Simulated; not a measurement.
System: GaFe₃.

Space group P6_3/mmc; spin-polarised. Net moment 13.3 μB in the 8-atom cell of the calculation; other magnetic orders weren't tried. The cell comes from a database of computed structures, not from a measurement.

```cif
data_structure
_symmetry_space_group_name_H-M 'P 1'
_symmetry_Int_Tables_number 1
_cell_length_a 5.1637
_cell_length_b 5.1637
_cell_length_c 4.2183
_cell_angle_alpha 90.000
_cell_angle_beta 90.000
_cell_angle_gamma 120.000
_cell_volume 97.41
loop_
_atom_site_label
_atom_site_type_symbol
_atom_site_fract_x
_atom_site_fract_y
_atom_site_fract_z
_atom_site_occupancy
Ga1 Ga 0.33333 0.66667 0.75000 1
Ga2 Ga 0.66667 0.33333 0.25000 1
Fe1 Fe 0.84029 0.15971 0.75000 1
Fe2 Fe 0.84029 0.68057 0.75000 1
Fe3 Fe 0.31943 0.15971 0.75000 1
Fe4 Fe 0.15971 0.84029 0.25000 1
Fe5 Fe 0.15971 0.31943 0.25000 1
Fe6 Fe 0.68057 0.84029 0.25000 1
```

These are results of an electronic-structure code, DFT PBE, scalar-relativistic, plane waves, PAW, not measurements.

What makes up the frontier states of this crystal?

The calculation finds no gap at the Fermi level.
The states at the Fermi level: Fe 3d (90 %) by Löwdin projection on a minimal orbital set; in space Fe about 95 % and Ga little.

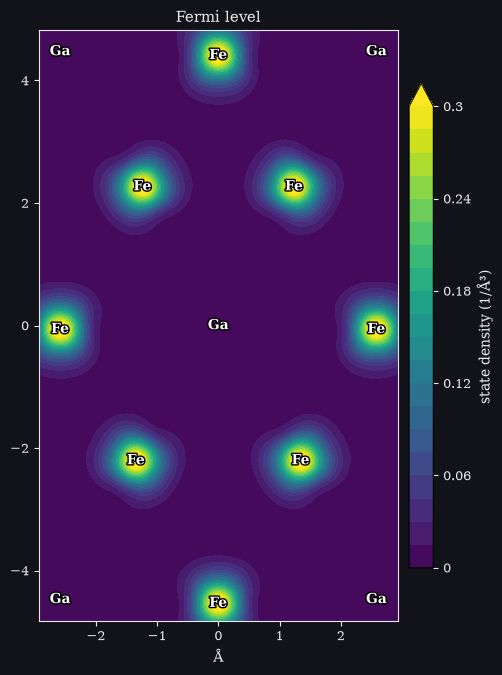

Computed densities of these states (window −0.25 to +0.25 eV about the Fermi level) on the (001) plane of the conventional cell.

Core electrons are frozen (PAW), so the fields are smoothed inside the atomic spheres.

Timing: of two timed runs behind this (inputs of 8 atoms), the shorter took 53 s of wall time and the longer 2 min, on 2 threads of Arm Neoverse V1. Launch command: `dft run input.yaml --threads 2 --pin off --max-ram 4096MiB --backend cpu --events-out ev --progress --plain --runs-dir out`. The hosts were shared, so the times are rough. The program was a development build.
